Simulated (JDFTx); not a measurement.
Geometry relaxation of AlN (part 1 of 2)

System: AlN (4 atoms in the cell).
Method: Kohn-Sham DFT of a periodic cell, RPBE, PseudoDojo-SR-PBE-0.5-standard, no spin polarisation (JDFTx 1.7.0 (patched build)).

The structure derives from an entry of the Crystallography Open Database.

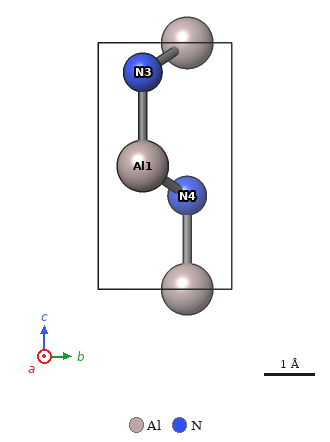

**Figure 1.** The structure as given in the input (ball-and-stick view of the cell of the calculation, along the a axis; atoms are numbered from 1 in the order of the input). Near neighbours in the crystal (not all of them lie inside the picture): Al has 4 N at 1.89 Å; N has 4 Al at 1.89 Å.

Input file:
```
lattice \
    5.8827174260    -2.9413587130     0.0000000000 \
    0.0000000000     5.0945827342     0.0000000000 \
    0.0000000000     0.0000000000     9.4127258268
coords-type Lattice
ion Al     0.6666666667     0.3333333333     0.5000000000 1
ion Al     0.3333333333     0.6666666667     0.0000000000 1
ion N      0.6666666667     0.3333333333     0.8800000000 1
ion N      0.3333333333     0.6666666667     0.3800000000 1

ion-species pseudo/Al.upf
ion-species pseudo/N.upf
elec-cutoff 42 336
elec-ex-corr gga-x-rpbe gga-c-pbe
kpoint-folding 10 10 6
elec-smearing Fermi 0.0018374661
elec-n-bands 14
electronic-SCF nIterations 100 energyDiffThreshold 1e-09
electronic-minimize nIterations 30 energyDiffThreshold 1e-7
forces-output-coords Cartesian
lattice-minimize nIterations 40 energyDiffThreshold 1e-6

dump-name run.$VAR
dump End Ecomponents EigStats BandEigs Kpoints Forces Stress
```

Machine: 1 thread of Arm Neoverse V1, 24 GiB of memory available, shared host.

Launched with:
```bash
jdftx -c 1 -i AlN.in -o AlN.out
```

The program's output:
```
*************** JDFTx 1.7.0 (patched build) ***************

Input parsed successfully to the following command list (including defaults):
[... the input with its defaults ...]

---------- Setting up symmetries ----------

Found 24 point-group symmetries of the bravais lattice
Found 12 space-group symmetries with basis
Applied RMS atom displacement 3.39639e-10 bohrs to make symmetries exact.

---------- Initializing the Grid ----------
R =
[      5.88272     -2.94136            0  ]
[            0      5.09458            0  ]
[            0            0      9.41273  ]
unit cell volume = 282.099
G =
[    1.06808   0.616654         -0  ]
[          0    1.23331          0  ]
[          0         -0    0.66752  ]
Minimum fftbox size, Smin = [  52  52  80  ]
Chosen fftbox size, S = [  54  54  80  ]

---------- Initializing tighter grid for wavefunction operations ----------
R =
[      5.88272     -2.94136            0  ]
[            0      5.09458            0  ]
[            0            0      9.41273  ]
unit cell volume = 282.099
G =
[    1.06808   0.616654         -0  ]
[          0    1.23331          0  ]
[          0         -0    0.66752  ]
Minimum fftbox size, Smin = [  36  36  56  ]
Chosen fftbox size, S = [  36  36  56  ]

---------- Exchange Correlation functional ----------
Initialized LibXC exchange functional 'Hammer, Hansen, and Norskov'
Initialized LibXC correlation functional 'Perdew, Burke & Ernzerhof'

---------- Setting up pseudopotentials ----------
Width of ionic core gaussian charges (only for fluid interactions / plotting) set to 0

Reading pseudopotential file 'pseudo/Al.upf':
  'Al' pseudopotential, 'PBE' functional
  Generated using ONCVPSP code by D. R. Hamann
  3 valence electrons, 2 orbitals, 6 projectors, 1001 radial grid points, with lMax = 2
    3S    l: 0   occupation:  2.0   eigenvalue: -0.284914
    3P    l: 1   occupation:  1.0   eigenvalue: -0.099668
  Core radius for overlap checks: 1.74 bohrs.

Reading pseudopotential file 'pseudo/N.upf':
  'N' pseudopotential, 'PBE' functional
  Generated using ONCVPSP code by D. R. Hamann
  5 valence electrons, 2 orbitals, 4 projectors, 1001 radial grid points, with lMax = 1
    2S    l: 0   occupation:  2.0   eigenvalue: -0.682907
    2P    l: 1   occupation:  3.0   eigenvalue: -0.260548
  Core radius for overlap checks: 1.31 bohrs.

Initialized 2 species with 4 total atoms.

Folded 1 k-points by 10x10x6 to 600 k-points.

---------- Setting up k-points, bands, fillings ----------
Adding inversion symmetry to k-mesh for non-inversion-symmetric unit cell.
Reduced to 56 k-points under symmetry.
Computing the number of bands and number of electrons
Calculating initial fillings.
nElectrons:  16.000000   nBands: 14   nStates: 56

----- Setting up reduced wavefunction bases (one per k-point) -----
average nbasis = 3667.555 , ideal nbasis = 3667.499

---------- Setting up ewald sum ----------
Optimum gaussian width for ewald sums = 2.076670 bohr.
Real space sum over 1089 unit cells with max indices [  5  5  4  ]
Reciprocal space sum over 2873 terms with max indices [  6  6  8  ]

---------- Allocating electronic variables ----------
Initializing wave functions:  linear combination of atomic orbitals
Al pseudo-atom occupations:   s ( 2 )  p ( 1 )
N pseudo-atom occupations:   s ( 2 )  p ( 3 )
	FillingsUpdate:  mu: +0.535116758  nElectrons: 16.000000
LCAOMinimize: Iter:   0  F: -23.8509516265721153  |grad|_K:  9.332e-03  alpha:  1.000e+00
	FillingsUpdate:  mu: +0.414449092  nElectrons: 16.000000
LCAOMinimize: Iter:   1  F: -24.1659696950826763  |grad|_K:  6.950e-04  alpha:  3.911e-01  linmin: -6.990e-01  cgtest:  9.234e-01
LCAOMinimize: Encountered beta<0, resetting CG.
[... 5 lines of inner loops ...]
LCAOMinimize: Iter:   4  F: -24.1675545625911425  |grad|_K:  1.729e-07  alpha:  4.026e-01  linmin:  2.030e-04  cgtest:  1.040e-02
	FillingsUpdate:  mu: +0.406839358  nElectrons: 16.000000
LCAOMinimize: Iter:   5  F: -24.1675545628082702  |grad|_K:  1.963e-08  alpha:  9.030e-01  linmin:  2.425e-02  cgtest: -4.757e-02
LCAOMinimize: Converged (|Delta F|<1.000000e-06 for 2 iters).

--------- Lattice Minimization ---------

-------- Electronic minimization -----------
Will mix electronic density at each iteration.
	FillingsUpdate:  mu: +0.406839358  nElectrons: 16.000000
	FillingsUpdate:  mu: +0.379712093  nElectrons: 16.000000
SCF: Cycle:  0   F: -24.307672987278352   dF: -1.401e-01   |Residual|: 1.267e-01   |deigs|: 5.771e-02
	FillingsUpdate:  mu: +0.300000000  nElectrons: 16.000000
SCF: Cycle:  1   F: -24.318222303928508   dF: -1.055e-02   |Residual|: 4.002e-02   |deigs|: 1.217e-02
	FillingsUpdate:  mu: +0.300000000  nElectrons: 16.000000
SCF: Cycle:  2   F: -24.318481668734954   dF: -2.594e-04   |Residual|: 1.510e-02   |deigs|: 7.045e-04
	FillingsUpdate:  mu: +0.300000000  nElectrons: 16.000000
SCF: Cycle:  3   F: -24.318533675107460   dF: -5.201e-05   |Residual|: 3.168e-03   |deigs|: 2.067e-03
	FillingsUpdate:  mu: +0.300000000  nElectrons: 16.000000
SCF: Cycle:  4   F: -24.318538863248872   dF: -5.188e-06   |Residual|: 1.724e-03   |deigs|: 2.632e-04
	FillingsUpdate:  mu: +0.300000000  nElectrons: 16.000000
SCF: Cycle:  5   F: -24.318541479966218   dF: -2.617e-06   |Residual|: 1.487e-04   |deigs|: 2.190e-04
	FillingsUpdate:  mu: +0.300000000  nElectrons: 16.000000
SCF: Cycle:  6   F: -24.318541817601670   dF: -3.376e-07   |Residual|: 2.074e-04   |deigs|: 6.139e-05
	FillingsUpdate:  mu: +0.300000000  nElectrons: 16.000000
SCF: Cycle:  7   F: -24.318541993105416   dF: -1.755e-07   |Residual|: 2.553e-05   |deigs|: 6.023e-05
	FillingsUpdate:  mu: +0.300000000  nElectrons: 16.000000
SCF: Cycle:  8   F: -24.318542036003528   dF: -4.290e-08   |Residual|: 9.795e-06   |deigs|: 5.161e-05
	FillingsUpdate:  mu: +0.300000000  nElectrons: 16.000000
SCF: Cycle:  9   F: -24.318542056818469   dF: -2.081e-08   |Residual|: 6.786e-06   |deigs|: 1.115e-04
	FillingsUpdate:  mu: +0.300000000  nElectrons: 16.000000
SCF: Cycle: 10   F: -24.318542062555572   dF: -5.737e-09   |Residual|: 3.874e-06   |deigs|: 7.157e-05
	FillingsUpdate:  mu: +0.300000000  nElectrons: 16.000000
SCF: Cycle: 11   F: -24.318542065428069   dF: -2.872e-09   |Residual|: 8.224e-07   |deigs|: 1.255e-04
	FillingsUpdate:  mu: +0.300000000  nElectrons: 16.000000
SCF: Cycle: 12   F: -24.318542066184690   dF: -7.566e-10   |Residual|: 5.826e-07   |deigs|: 8.167e-05
	FillingsUpdate:  mu: +0.300000000  nElectrons: 16.000000
SCF: Cycle: 13   F: -24.318542066554382   dF: -3.697e-10   |Residual|: 2.609e-07   |deigs|: 7.921e-05
SCF: Converged (|Delta E|<1.000000e-09 for 2 iters).

Setting wave functions to eigenvectors of Hamiltonian
# Lattice vectors:
R =
[      5.88272     -2.94136            0  ]
[            0      5.09458            0  ]
[            0            0      9.41273  ]
unit cell volume = 282.099

# Strain tensor in Cartesian coordinates:
[            0            0            0  ]
[            0            0            0  ]
[            0            0            0  ]

# Stress tensor in Cartesian coordinates [Eh/a0^3]:
[ -0.000126914            0            0  ]
[            0 -0.000126914            0  ]
[            0            0 -0.000184766  ]

# Ionic positions in lattice coordinates:
ion Al   0.666666666666667   0.333333333333333   0.500000000000000 1
ion Al   0.333333333333333   0.666666666666667   0.000000000000000 1
ion N   0.666666666666667   0.333333333333333   0.880000000000000 1
ion N   0.333333333333333   0.666666666666667   0.380000000000000 1

# Forces in Cartesian coordinates:
force Al  -0.000000000000000  -0.000000000000000  -0.002480992246625 1
force Al  -0.000000000000000   0.000000000000000  -0.002480992246625 1
force N   0.000000000000000   0.000000000000000   0.002466515168582 1
force N  -0.000000000000000  -0.000000000000000   0.002466515168582 1

# Energy components:
   Eewald =      -21.7432241418277208
       EH =        5.7176568292288543
     Eloc =      -16.1150811195378800
      Enl =       -1.3483385923171276
      Exc =       -8.5199462619529154
 Exc_core =        1.2835772565207524
       KE =       16.4068139633323753
-------------------------------------
     Etot =      -24.3185420665536611
       TS =        0.0000000000007229
-------------------------------------
        F =      -24.3185420665543823

LatticeMinimize: Iter:   0  F: -24.318542066554382  |grad|_K:  1.213e-02

#--- Lowdin population analysis ---
# oxidation-state Al +1.095 +1.095
# oxidation-state N -1.032 -1.032

-------- Electronic minimization -----------
Will mix electronic density at each iteration.
	FillingsUpdate:  mu: +0.300000000  nElectrons: 16.000000
	FillingsUpdate:  mu: +0.300000000  nElectrons: 16.000000
SCF: Cycle:  0   F: -24.318675498096244   dF: -1.990e-05   |Residual|: 9.617e-04   |deigs|: 1.468e-04
	FillingsUpdate:  mu: +0.300000000  nElectrons: 16.000000
SCF: Cycle:  1   F: -24.318676338842241   dF: -8.407e-07   |Residual|: 2.945e-04   |deigs|: 1.346e-04
	FillingsUpdate:  mu: +0.300000000  nElectrons: 16.000000
SCF: Cycle:  2   F: -24.318676398301157   dF: -5.946e-08   |Residual|: 1.161e-04   |deigs|: 4.161e-05
	FillingsUpdate:  mu: +0.300000000  nElectrons: 16.000000
SCF: Cycle:  3   F: -24.318676408403846   dF: -1.010e-08   |Residual|: 2.290e-05   |deigs|: 3.702e-05
	FillingsUpdate:  mu: +0.300000000  nElectrons: 16.000000
SCF: Cycle:  4   F: -24.318676410946527   dF: -2.543e-09   |Residual|: 1.151e-05   |deigs|: 4.008e-05
	FillingsUpdate:  mu: +0.300000000  nElectrons: 16.000000
SCF: Cycle:  5   F: -24.318676411725807   dF: -7.793e-10   |Residual|: 2.870e-06   |deigs|: 4.461e-05
	FillingsUpdate:  mu: +0.300000000  nElectrons: 16.000000
SCF: Cycle:  6   F: -24.318676411983187   dF: -2.574e-10   |Residual|: 1.429e-06   |deigs|: 4.661e-05
SCF: Converged (|Delta E|<1.000000e-09 for 2 iters).

Setting wave functions to eigenvectors of Hamiltonian
# Lattice vectors:
R =
[      5.88761     -2.94381            0  ]
[            0      5.09882            0  ]
[            0            0      9.42413  ]
unit cell volume = 282.912

# Strain tensor in Cartesian coordinates:
[   0.00083236            0            0  ]
[            0   0.00083236            0  ]
[            0            0   0.00121178  ]

# Stress tensor in Cartesian coordinates [Eh/a0^3]:
[ -0.000112202            0            0  ]
[            0 -0.000112202            0  ]
[            0            0 -0.000152579  ]

# Ionic positions in lattice coordinates:
ion Al   0.666666666666667   0.333333333333333   0.499737190506435 1
ion Al   0.333333333333333   0.666666666666667  -0.000262809493565 1
ion N   0.666666666666667   0.333333333333333   0.880262809493565 1
ion N   0.333333333333333   0.666666666666667   0.380262809493565 1

# Forces in Cartesian coordinates:
force Al  -0.000000000000000   0.000000000000000  -0.001666809576796 1
force Al  -0.000000000000000   0.000000000000000  -0.001666809576796 1
force N  -0.000000000000000  -0.000000000000000   0.001663817570078 1
force N  -0.000000000000000   0.000000000000000   0.001663817570078 1

# Energy components:
   Eewald =      -21.7225562855968590
       EH =        5.7230836636321571
     Eloc =      -16.1336951804567406
      Enl =       -1.3475143817111146
      Exc =       -8.5161954147096957
 Exc_core =        1.2835772306390869
       KE =       16.3946239562204248
-------------------------------------
     Etot =      -24.3186764119827323
       TS =        0.0000000000004551
-------------------------------------
        F =      -24.3186764119831871

LatticeMinimize: Iter:   1  F: -24.318676411983187  |grad|_K:  1.006e-02  alpha:  1.000e+00  linmin: -3.730e-01

#--- Lowdin population analysis ---
# oxidation-state Al +1.093 +1.093
# oxidation-state N -1.030 -1.030

-------- Electronic minimization -----------
Will mix electronic density at each iteration.
	FillingsUpdate:  mu: +0.300000000  nElectrons: 16.000000
	FillingsUpdate:  mu: +0.300000000  nElectrons: 16.000000
SCF: Cycle:  0   F: -24.318955724978533   dF: -2.194e-04   |Residual|: 3.400e-03   |deigs|: 3.086e-04
	FillingsUpdate:  mu: +0.300000000  nElectrons: 16.000000
SCF: Cycle:  1   F: -24.318966364668064   dF: -1.064e-05   |Residual|: 8.274e-04   |deigs|: 4.190e-04
	FillingsUpdate:  mu: +0.300000000  nElectrons: 16.000000
SCF: Cycle:  2   F: -24.318966831511517   dF: -4.668e-07   |Residual|: 3.432e-04   |deigs|: 6.659e-05
	FillingsUpdate:  mu: +0.300000000  nElectrons: 16.000000
SCF: Cycle:  3   F: -24.318966904780346   dF: -7.327e-08   |Residual|: 8.494e-05   |deigs|: 5.036e-05
	FillingsUpdate:  mu: +0.300000000  nElectrons: 16.000000
SCF: Cycle:  4   F: -24.318966922311159   dF: -1.753e-08   |Residual|: 3.563e-05   |deigs|: 3.226e-05
	FillingsUpdate:  mu: +0.300000000  nElectrons: 16.000000
SCF: Cycle:  5   F: -24.318966926953248   dF: -4.642e-09   |Residual|: 1.405e-05   |deigs|: 3.789e-05
	FillingsUpdate:  mu: +0.300000000  nElectrons: 16.000000
SCF: Cycle:  6   F: -24.318966928442965   dF: -1.490e-09   |Residual|: 6.365e-06   |deigs|: 4.469e-05
	FillingsUpdate:  mu: +0.300000000  nElectrons: 16.000000
SCF: Cycle:  7   F: -24.318966928935254   dF: -4.923e-10   |Residual|: 6.867e-06   |deigs|: 3.802e-05
	FillingsUpdate:  mu: +0.300000000  nElectrons: 16.000000
SCF: Cycle:  8   F: -24.318966929166567   dF: -2.313e-10   |Residual|: 1.527e-06   |deigs|: 3.871e-05
SCF: Converged (|Delta E|<1.000000e-09 for 2 iters).

Setting wave functions to eigenvectors of Hamiltonian
# Lattice vectors:
R =
[      5.90693     -2.95347            0  ]
[            0      5.11556            0  ]
[            0            0      9.46349  ]
unit cell volume = 285.961

# Strain tensor in Cartesian coordinates:
[   0.00411672            0            0  ]
[            0   0.00411672            0  ]
[            0            0   0.00539305  ]

# Stress tensor in Cartesian coordinates [Eh/a0^3]:
[ -4.98117e-05            0            0  ]
[            0 -4.98117e-05            0  ]
[            0            0 -5.61998e-05  ]

# Ionic positions in lattice coordinates:
ion Al   0.666666666666667   0.333333333333333   0.499177938718353 1
ion Al   0.333333333333333   0.666666666666667  -0.000822061281647 1
ion N   0.666666666666667   0.333333333333333   0.880822061281647 1
ion N   0.333333333333333   0.666666666666667   0.380822061281647 1

# Forces in Cartesian coordinates:
force Al   0.000000000000000   0.000000000000000   0.000029799824324 1
force Al   0.000000000000000   0.000000000000000   0.000029799824324 1
force N  -0.000000000000000  -0.000000000000000  -0.000033345077715 1
force N   0.000000000000000   0.000000000000000  -0.000033345077715 1

# Energy components:
   Eewald =      -21.6452873405172745
       EH =        5.7436448140062168
     Eloc =      -16.2039995435577922
      Enl =       -1.3443207602269005
      Exc =       -8.5023436181822216
 Exc_core =        1.2835770605514378
       KE =       16.3497624587600399
-------------------------------------
     Etot =      -24.3189669291664998
       TS =        0.0000000000000685
-------------------------------------
        F =      -24.3189669291665673

LatticeMinimize: Iter:   2  F: -24.318966929166567  |grad|_K:  3.930e-03  alpha:  1.000e+00  linmin: -5.066e-01

#--- Lowdin population analysis ---
# oxidation-state Al +1.089 +1.089
# oxidation-state N -1.026 -1.026
```
